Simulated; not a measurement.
**Run report: SiO$_{2}$, geometry relaxation (part 2 of 2)**

The same run, continued: SiO$_{2}$ (C2, 12 atoms in the cell); DFT LDA, scalar-relativistic, plane waves, PAW; cutoff 420 eV, 6×6×6 k-mesh, Gaussian smearing of 0.02 eV. The structure derives from a Materials Project entry. The run did not end well. It belongs to a series of runs on one base structure; here: biaxial strain in the a-b plane, c and atoms relaxed: +3.0 %.

Geometry of the input (Å; fractional positions):
```
-5.0415  4.3947  2.6219
5.0415  -4.3947  2.6219
4.8386  4.1619  -2.6219
Si 0.8513  0.5933  0.4435
Si 0.1498  0.4078  0.5565
Si 0.8498  0.9074  0.7560
Si 0.1514  0.0939  0.2440
O  0.9458  0.7816  0.2837
O  0.0460  0.0460  0.0000
O  0.4980  0.2815  0.3380
O  0.4979  0.6621  0.7163
O  0.1165  0.2667  0.3487
O  0.9179  0.7678  0.6513
O  0.0429  0.5429  0.5000
O  0.9435  0.1600  0.6620
```

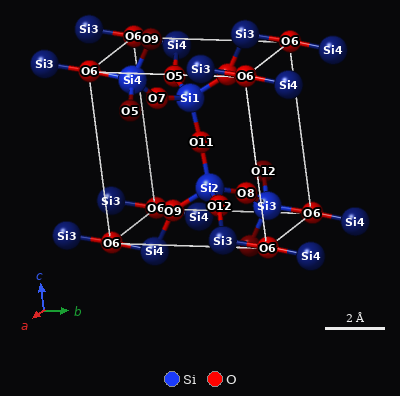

Fig. 1: The geometry at step 3 of the log (ball-and-stick view of the reduced cell, seen slightly off an axis; neighbours outside the cell are drawn fainter; atoms are numbered from 1 in the order of the input).

Log, continued
```
Crystal: 12 atoms, lattice volume = 225.295 Å³
iter 1 solved again at ethr=2.75e-7 eV; its pass at ethr=3.10e-3 eV (dr2=1.76e-4 eV) is discarded
SCF iter   1: F=—  HF=-6890.508976 eV  |F-HF|=—  |Δ(HF+E_count)|=         —  Δρ=3.20e-4  dr2=1.97e-4  ethr=2.75e-7  ⟨swp⟩=3.3  Hψ=13673  notcnv=0
preconditioner: auto → Resta (q_TF=auto, 2.212 Å⁻¹)  ε∞=2.5  [insulator: Δε(μ)=5.503 eV  Ē_g=16.195 eV  σ=0.020 eV  W_gap=1.00  n_scr=40 (ndim 8)  ℏωp=19.8 eV  f_vac=0.375  D(μ)=0.00/eV (n_scr^D=0)  ε∞_Penn≈2.5  vacuum switching on, ρ_ref=1.9e-2 e/Å³]
SCF iter   2: F=—  HF=-6890.508910 eV  |F-HF|=—  |Δ(HF+E_count)|=   6.58e-5  Δρ=1.51e-4  dr2=3.65e-5  ethr=2.75e-7  ⟨swp⟩=2.1  Hψ=4303  notcnv=0
SCF iter   3: F=—  HF=-6890.508815 eV  |F-HF|=—  |Δ(HF+E_count)|=   9.56e-5  Δρ=6.17e-5  dr2=6.33e-6  ethr=5.70e-8  ⟨swp⟩=2.0  Hψ=4735  notcnv=0
SCF iter   4: F=—  HF=-6890.508813 eV  |F-HF|=—  |Δ(HF+E_count)|=   1.67e-6  Δρ=1.24e-5  dr2=1.92e-7  ethr=9.89e-9  ⟨swp⟩=2.0  Hψ=4875  notcnv=0
SCF iter   5: F=-6890.508813 eV  HF=-6890.508813 eV  |F-HF|=2.49e-8  |Δ(HF+E_count)|=   1.23e-8  Δρ=5.05e-6  dr2=3.71e-8  ethr=7.56e-11  ⟨swp⟩=9.9  Hψ=16357  notcnv=0
SCF 5 converged in 5 iterations: F = -6890.508813 eV  dr2 = 3.71e-8
relax step   5: F+E_penalty+E_count = -6890.50881284 eV  Δ(F+E_penalty+E_count) = -8.126e-4 eV  max|allowed force component| = 3.809e-3 eV/Å  Δτ_max = 0.0043 Å  P = -1.473 GPa  Ω = 225.295 Å³  energy of the carried Pulay correction = -1.338e-2 eV  fix = [a, b, gamma]  reactions: a -2.212, b -2.212 GPa; gamma +1.311 GPa/rad  (5 SCF iters, dr2 threshold 4.84e-8 eV, accepted)
Initial wavefunctions: pseudopotential atomic-orbital guess (no wavefunctions were taken with the density)
iter 1 solved again at ethr=5.86e-7 eV; its pass at ethr=3.10e-3 eV (dr2=3.75e-4 eV) is discarded
SCF iter   1: F=—  HF=-6890.524490 eV  |F-HF|=—  |Δ(HF+E_count)|=         —  Δρ=2.10e-4  dr2=1.12e-5  ethr=5.86e-7  ⟨swp⟩=4.4  Hψ=23865  notcnv=0
preconditioner: auto → Resta (q_TF=auto, 2.212 Å⁻¹)  ε∞=2.5  [insulator: Δε(μ)=5.505 eV  Ē_g=16.196 eV  σ=0.020 eV  W_gap=1.00  n_scr=40 (ndim 8)  ℏωp=19.8 eV  f_vac=0.375  D(μ)=0.00/eV (n_scr^D=0)  ε∞_Penn≈2.5  vacuum switching on, ρ_ref=1.9e-2 e/Å³]
SCF iter   2: F=—  HF=-6890.524658 eV  |F-HF|=—  |Δ(HF+E_count)|=   1.69e-4  Δρ=1.01e-4  dr2=2.72e-6  ethr=1.76e-8  ⟨swp⟩=2.0  Hψ=4626  notcnv=0
SCF iter   3: F=—  HF=-6890.524623 eV  |F-HF|=—  |Δ(HF+E_count)|=   3.52e-5  Δρ=2.68e-5  dr2=2.75e-7  ethr=4.26e-9  ⟨swp⟩=2.7  Hψ=4843  notcnv=0
SCF iter   4: F=—  HF=-6890.524626 eV  |F-HF|=—  |Δ(HF+E_count)|=   2.51e-6  Δρ=1.47e-6  dr2=1.72e-9  ethr=4.30e-10  ⟨swp⟩=2.1  Hψ=4925  notcnv=0
SCF iter   5: F=—  HF=-6890.524626 eV  |F-HF|=—  |Δ(HF+E_count)|=  3.36e-10  Δρ=5.95e-7  dr2=4.43e-10  ethr=2.69e-12  ⟨swp⟩=2.0  Hψ=5168  notcnv=0
SCF iter   6: F=—  HF=-6890.524626 eV  |F-HF|=—  |Δ(HF+E_count)|=  7.46e-11  Δρ=8.91e-8  dr2=1.32e-11  ethr=1.00e-12  ⟨swp⟩=2.0  Hψ=4529  notcnv=0
SCF iter   7: F=-6890.524626 eV  HF=-6890.524626 eV  |F-HF|=3.64e-12  |Δ(HF+E_count)|=  5.46e-12  Δρ=2.72e-8  dr2=1.10e-12  ethr=1.00e-12  ⟨swp⟩=6.3  Hψ=12293  notcnv=0
SCF 6 converged in 7 iterations: F = -6890.524626 eV  dr2 = 1.10e-12
relax step   6: F+E_penalty+E_count = -6890.52462560 eV  Δ(F+E_penalty+E_count) = -1.581e-2 eV  max|allowed force component| = 4.306e-3 eV/Å  Δτ_max = 0.0000 Å  P = -1.362 GPa  Ω = 225.295 Å³  fix = [a, b, gamma]  reactions: a -2.151, b -2.151 GPa; gamma +1.243 GPa/rad  stress off target by 2.17e-1 GPa on what of the cell is left free  SCF on the basis re-selected at this cell (its energy is not comparable with the rows above)  (7 SCF iters)
basis re-selected at this cell: Δ(F+E_penalty+E_count) = -1.581e-2 eV, ΔP = +0.112 GPa vs the last step (what re-selecting the basis moved, of the pressure what is left beyond the Pulay correction that the steps carried, after the strain that the cell walked since its last selection, with what the two solves' SCF thresholds leave and, on support functions, any second-order correction that the steps lacked; it is no measure of the basis error at this ecutwfc). This SCF's stress stands 2.17e-1 GPa from its target on what of the cell is left free (relax.cell.stress_tol is 1.50e-2 GPa) and its largest allowed force component is 4.31e-3 eV/Å (relax.f_tol is 8.00e-3 eV/Å): not within both, so this SCF does not close the relaxation
Crystal: 12 atoms, lattice volume = 225.659 Å³
Basis set: ecut = 420 eV, 4405 PW (Γ)
iter 1 solved again at ethr=1.95e-6 eV; its pass at ethr=3.10e-3 eV (dr2=1.25e-3 eV) is discarded
SCF iter   1: F=—  HF=-6890.524247 eV  |F-HF|=—  |Δ(HF+E_count)|=         —  Δρ=9.24e-4  dr2=1.39e-3  ethr=1.95e-6  ⟨swp⟩=3.5  Hψ=14664  notcnv=0
preconditioner: auto → Resta (q_TF=auto, 2.211 Å⁻¹)  ε∞=2.5  [insulator: Δε(μ)=5.490 eV  Ē_g=16.187 eV  σ=0.020 eV  W_gap=1.00  n_scr=40 (ndim 8)  ℏωp=19.8 eV  f_vac=0.376  D(μ)=0.00/eV (n_scr^D=0)  ε∞_Penn≈2.5  vacuum switching on, ρ_ref=1.9e-2 e/Å³]
SCF iter   2: F=—  HF=-6890.523794 eV  |F-HF|=—  |Δ(HF+E_count)|=   4.53e-4  Δρ=4.58e-4  dr2=3.00e-4  ethr=1.95e-6  ⟨swp⟩=2.1  Hψ=4779  notcnv=0
SCF iter   3: F=—  HF=-6890.523693 eV  |F-HF|=—  |Δ(HF+E_count)|=   1.01e-4  Δρ=1.38e-4  dr2=2.84e-5  ethr=4.69e-7  ⟨swp⟩=2.3  Hψ=4537  notcnv=0
SCF iter   4: F=—  HF=-6890.523605 eV  |F-HF|=—  |Δ(HF+E_count)|=   8.85e-5  Δρ=3.34e-5  dr2=1.20e-6  ethr=4.44e-8  ⟨swp⟩=2.0  Hψ=5003  notcnv=0
SCF iter   5: F=-6890.523605 eV  HF=-6890.523605 eV  |F-HF|=4.38e-8  |Δ(HF+E_count)|=   7.15e-8  Δρ=7.89e-6  dr2=8.56e-8  ethr=1.84e-10  ⟨swp⟩=9.2  Hψ=16557  notcnv=0
SCF 7 converged in 5 iterations: F = -6890.523605 eV  dr2 = 8.56e-8
relax step   7: F+E_penalty+E_count = -6890.52360480 eV  Δ(F+E_penalty+E_count) = +1.021e-3 eV  max|allowed force component| = 1.598e-3 eV/Å  Δτ_max = 0.0103 Å  P = -1.460 GPa  Ω = 225.659 Å³  energy of the carried Pulay correction = -1.300e-3 eV  fix = [a, b, gamma]  reactions: a -2.190, b -2.190 GPa; gamma +1.268 GPa/rad  (5 SCF iters, dr2 threshold 1.18e-7 eV, accepted)
iter 1 solved again at ethr=5.47e-7 eV; its pass at ethr=3.10e-3 eV (dr2=3.50e-4 eV) is discarded
SCF iter   1: F=—  HF=-6890.525127 eV  |F-HF|=—  |Δ(HF+E_count)|=         —  Δρ=4.15e-5  dr2=2.77e-7  ethr=5.47e-7  ⟨swp⟩=4.4  Hψ=23946  notcnv=0
eigensolver tolerance schedule: the retry pair's looser diagonalisation over-reported the residual by 1263.96 of it (diagonalisation noise at 0.29 of the residual, at the tolerance the schedule requests for it); recorded, not acted on — ethr = c·dr2/N_el stays at c = 1.0e-1
preconditioner: auto → Resta (q_TF=auto, 2.211 Å⁻¹)  ε∞=2.5  [insulator: Δε(μ)=5.493 eV  Ē_g=16.189 eV  σ=0.020 eV  W_gap=1.00  n_scr=40 (ndim 8)  ℏωp=19.8 eV  f_vac=0.376  D(μ)=0.00/eV (n_scr^D=0)  ε∞_Penn≈2.5  vacuum switching on, ρ_ref=1.9e-2 e/Å³]
SCF iter   2: F=—  HF=-6890.525068 eV  |F-HF|=—  |Δ(HF+E_count)|=   5.93e-5  Δρ=2.03e-5  dr2=5.18e-8  ethr=4.33e-10  ⟨swp⟩=3.1  Hψ=6380  notcnv=0
SCF iter   3: F=—  HF=-6890.525075 eV  |F-HF|=—  |Δ(HF+E_count)|=   6.84e-6  Δρ=6.95e-6  dr2=1.08e-8  ethr=8.09e-11  ⟨swp⟩=2.0  Hψ=4344  notcnv=0
SCF iter   4: F=—  HF=-6890.525075 eV  |F-HF|=—  |Δ(HF+E_count)|=   8.26e-7  Δρ=8.69e-7  dr2=5.93e-10  ethr=1.69e-11  ⟨swp⟩=2.0  Hψ=4584  notcnv=0
SCF iter   5: F=—  HF=-6890.525075 eV  |F-HF|=—  |Δ(HF+E_count)|=   6.22e-9  Δρ=1.96e-7  dr2=4.45e-11  ethr=1.00e-12  ⟨swp⟩=2.0  Hψ=4705  notcnv=0
```

Trajectory as extended XYZ (Å, eV, eV/Å), 7 frames, from step=1 to step=7
```
12
Lattice="-5.0415 4.3947 2.6219 5.0415 -4.3947 2.6219 4.8386 4.1619 -2.6219" Properties=species:S:1:pos:R:3:forces:R:3 step=1 energy=-6890.43339 pressure_GPa=-2.12
Si    0.8449    2.9798    2.6247   -0.6729   0.1870  -0.2188
Si    3.9937    1.1821    0.0028    0.6729  -0.1870  -0.2188
Si    3.9480    2.8936    2.6251   -0.7073  -1.2565  -0.2768
Si    0.8907    1.2684    0.0032    0.7073   1.2565  -0.2768
O     0.5449    1.9025    3.7853    0.0766  -0.2641   0.5693
O     0.0000    0.0000    0.2411    0.0000   0.0000   0.1914
O     0.5438    2.3584    1.1577    0.1838  -0.1871  -0.0181
O     4.2937    2.2594    1.1634   -0.0766   0.2641   0.5693
O     2.4445    0.7914    0.0902   -0.8333   0.0254  -0.0508
O     2.3941    3.3705    2.7121    0.8333  -0.0254  -0.0508
O     4.9401   -0.1164    0.2248    0.0000   0.0000  -0.2010
O    -0.7466    6.1982    1.1577   -0.1838   0.1871  -0.0181
12
Lattice="-5.0507 4.3841 2.6219 5.0507 -4.3841 2.6219 4.8625 4.1691 -2.6219" Properties=species:S:1:pos:R:3:forces:R:3 step=2 energy=-6890.47211 pressure_GPa=-2.35
Si    0.8564    2.9837    2.6241   -0.4403   0.1162  -0.1340
Si    4.0060    1.1854    0.0022    0.4403  -0.1162  -0.1340
Si    3.9623    2.8926    2.6253   -0.4049  -0.7181  -0.1848
Si    0.9002    1.2765    0.0034    0.4049   0.7181  -0.1848
O     0.5566    1.9087    3.7902    0.0612  -0.1270   0.3654
O     0.0000    0.0000    0.2398    0.0000   0.0000   0.0883
O     0.5579    2.3608    1.1593    0.1418  -0.1318   0.0262
O     4.3058    2.2604    1.1683   -0.0612   0.1270   0.3654
O     2.4495    0.7965    0.0879   -0.4928   0.0311  -0.0369
O     2.4130    3.3726    2.7097    0.4928  -0.0311  -0.0369
O     4.9566   -0.1075    0.2187    0.0000   0.0000  -0.1602
O    -0.7462    6.1923    1.1593   -0.1418   0.1318   0.0262
12
Lattice="-5.0359 4.4011 2.6219 5.0359 -4.4011 2.6219 4.8964 4.2404 -2.6219" Properties=species:S:1:pos:R:3:forces:R:3 step=3 energy=-6890.50943 pressure_GPa=-1.55
Si    0.8769    3.0254    2.6254   -0.0218   0.0218   0.0004
Si    4.0195    1.2150    0.0036    0.0218  -0.0218   0.0004
Si    3.9817    2.9423    2.6258   -0.0117   0.0268   0.0050
Si    0.9147    1.2980    0.0039    0.0117  -0.0268   0.0050
O     0.5708    2.0464    3.8655    0.0115   0.0050   0.0023
O     0.0000    0.0000    0.1286    0.0000   0.0000  -0.0033
O     0.5777    2.2808    1.2325    0.0137  -0.0003  -0.0015
O     4.3256    2.1940    1.2436   -0.0115  -0.0050   0.0023
O     2.4563    0.8147    0.0474   -0.0142   0.0120  -0.0029
O     2.4401    3.4257    2.6693    0.0142  -0.0120  -0.0029
O     4.9661   -0.0803    0.1098    0.0000   0.0000  -0.0034
O    -0.7172    6.3607    1.2325   -0.0137   0.0003  -0.0015
12
Lattice="-5.0449 4.3907 2.6219 5.0449 -4.3907 2.6219 4.9163 4.2436 -2.6219" Properties=species:S:1:pos:R:3:forces:R:3 step=4 energy=-6890.50800 pressure_GPa=-1.53
Si    0.8889    3.0269    2.6257   -0.0056  -0.0162   0.0019
Si    4.0275    1.2167    0.0038    0.0056   0.0162   0.0019
Si    3.9903    2.9517    2.6262    0.0017  -0.0055   0.0000
Si    0.9260    1.2919    0.0043   -0.0017   0.0055   0.0000
O     0.5887    2.0574    3.8742   -0.0003   0.0065  -0.0167
O     0.0000    0.0000    0.1147    0.0000   0.0000  -0.0027
O     0.5955    2.2662    1.2406   -0.0038   0.0034   0.0135
O     4.3276    2.1862    1.2523    0.0003  -0.0065  -0.0167
O     2.4666    0.8067    0.0428   -0.0187  -0.0246   0.0029
O     2.4498    3.4369    2.6647    0.0187   0.0246   0.0029
O     4.9806   -0.0736    0.0981    0.0000   0.0000  -0.0007
O    -0.7241    6.3681    1.2406    0.0038  -0.0034   0.0135
12
Lattice="-5.0423 4.3937 2.6219 5.0423 -4.3937 2.6219 4.9101 4.2422 -2.6219" Properties=species:S:1:pos:R:3:forces:R:3 step=5 energy=-6890.50881 pressure_GPa=-1.47
Si    0.8870    3.0278    2.6257   -0.0037  -0.0013   0.0003
Si    4.0231    1.2144    0.0038    0.0037   0.0013   0.0003
Si    3.9858    2.9498    2.6261    0.0005   0.0000   0.0000
Si    0.9243    1.2924    0.0043   -0.0005   0.0000   0.0000
O     0.5878    2.0588    3.8744    0.0006   0.0004  -0.0006
O     0.0000    0.0000    0.1133    0.0000   0.0000   0.0000
O     0.5939    2.2655    1.2416    0.0009   0.0007   0.0006
O     4.3223    2.1834    1.2525   -0.0006  -0.0004  -0.0006
O     2.4630    0.8016    0.0429   -0.0038  -0.0024  -0.0001
O     2.4472    3.4406    2.6648    0.0038   0.0024  -0.0001
O     4.9762   -0.0758    0.0972    0.0000   0.0000  -0.0004
O    -0.7260    6.3704    1.2416   -0.0009  -0.0007   0.0006
12
Lattice="-5.0423 4.3937 2.6219 5.0423 -4.3937 2.6219 4.9101 4.2422 -2.6219" Properties=species:S:1:pos:R:3:forces:R:3 step=6 energy=-6890.52463 pressure_GPa=-1.36
Si    0.8870    3.0278    2.6257   -0.0043  -0.0012   0.0002
Si    4.0231    1.2144    0.0038    0.0043   0.0012   0.0002
Si    3.9858    2.9498    2.6261    0.0003  -0.0005  -0.0001
Si    0.9243    1.2924    0.0043   -0.0003   0.0005  -0.0001
O     0.5878    2.0588    3.8744    0.0008   0.0004  -0.0006
O     0.0000    0.0000    0.1133    0.0000   0.0000   0.0000
O     0.5939    2.2655    1.2416    0.0009   0.0007   0.0006
O     4.3223    2.1834    1.2525   -0.0008  -0.0004  -0.0006
O     2.4630    0.8016    0.0429   -0.0037  -0.0024   0.0000
O     2.4472    3.4406    2.6648    0.0037   0.0024   0.0000
O     4.9762   -0.0758    0.0972    0.0000   0.0000  -0.0003
O    -0.7260    6.3704    1.2416   -0.0009  -0.0007   0.0006
12
Lattice="-5.0422 4.3939 2.6219 5.0422 -4.3939 2.6219 4.9168 4.2501 -2.6219" Properties=species:S:1:pos:R:3:forces:R:3 step=7 energy=-6890.52361 pressure_GPa=-1.46
Si    0.8913    3.0317    2.6259   -0.0016  -0.0002   0.0000
Si    4.0255    1.2184    0.0040    0.0016   0.0002   0.0000
Si    3.9901    2.9577    2.6262    0.0007  -0.0001   0.0001
Si    0.9267    1.2925    0.0044   -0.0007   0.0001   0.0001
O     0.5927    2.0684    3.8792    0.0012   0.0007   0.0007
O     0.0000    0.0000    0.1045    0.0000   0.0000  -0.0015
O     0.5981    2.2596    1.2470    0.0010  -0.0007   0.0010
O     4.3241    2.1817    1.2573   -0.0012  -0.0007   0.0007
O     2.4658    0.8017    0.0403   -0.0004   0.0008  -0.0005
O     2.4510    3.4485    2.6621    0.0004  -0.0008  -0.0005
O     4.9795   -0.0719    0.0903    0.0000   0.0000  -0.0011
O    -0.7235    6.3844    1.2470   -0.0010   0.0007   0.0010
```

Outcome

| quantity | value |
| --- | --- |
| outcome | stopped at the time limit |
| space group (tolerance 0.01 Å) | C2 (5) |
| final cell | a = 7.184 Å, b = 7.184 Å, c = 7.008 Å, α = 90.86°, β = 104.95°, γ = 137.19° |
| hardware | 2 threads of Intel Xeon @ 2.50GHz (Skylake/Cascade Lake), 189 GiB of memory available, shared host |
| wall time | 8.8 min (CPU time 15 min) |
| peak memory | 0.79 GiB |

What went wrong

The run was cut off by its time limit, so the output is incomplete.
